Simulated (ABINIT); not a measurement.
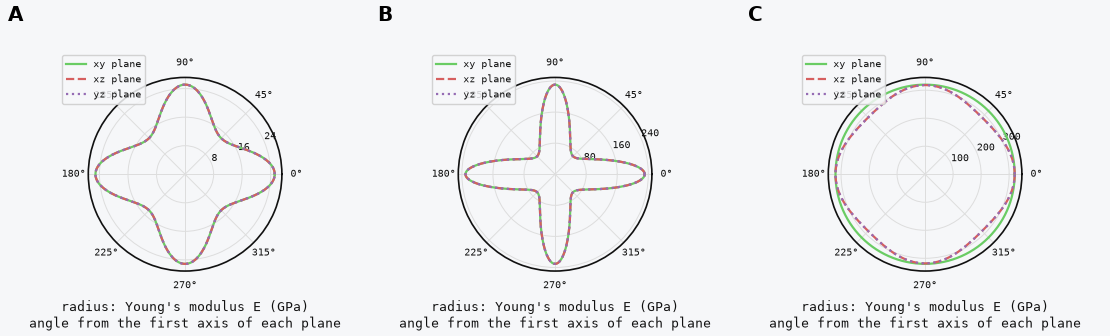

Each panel shows the Young's modulus as a function of direction in the xy, xz and yz planes for one of these solids: AlN, P6_3mc (No. 186), 10.6 Å³/atom; CsBr, Pm-3m (No. 221), 42.4 Å³/atom; ScF₃, Pm-3m (No. 221), 16.7 Å³/atom.

Computed with ABINIT 10.8.3: plane-wave DFT, no spin polarisation; elastic constants in Voigt order on the axes of the given cell. Level: PBE.

Question: Match the panels to the solids.

Answer: A is CsBr (E along x, y, z: 25.1, 25.1, 25.1 GPa); B is ScF₃ (E along x, y, z: 231, 231, 231 GPa); C is AlN (E along x, y, z: 320, 320, 318 GPa).

Run times: 3 timed runs behind this (PBE elastic-constant) took 5.8 to 21 min of wall time each, on 1 to 4 threads or MPI ranks of various AMD EPYC, Arm Neoverse and Intel Xeon processors. Shared hosts.
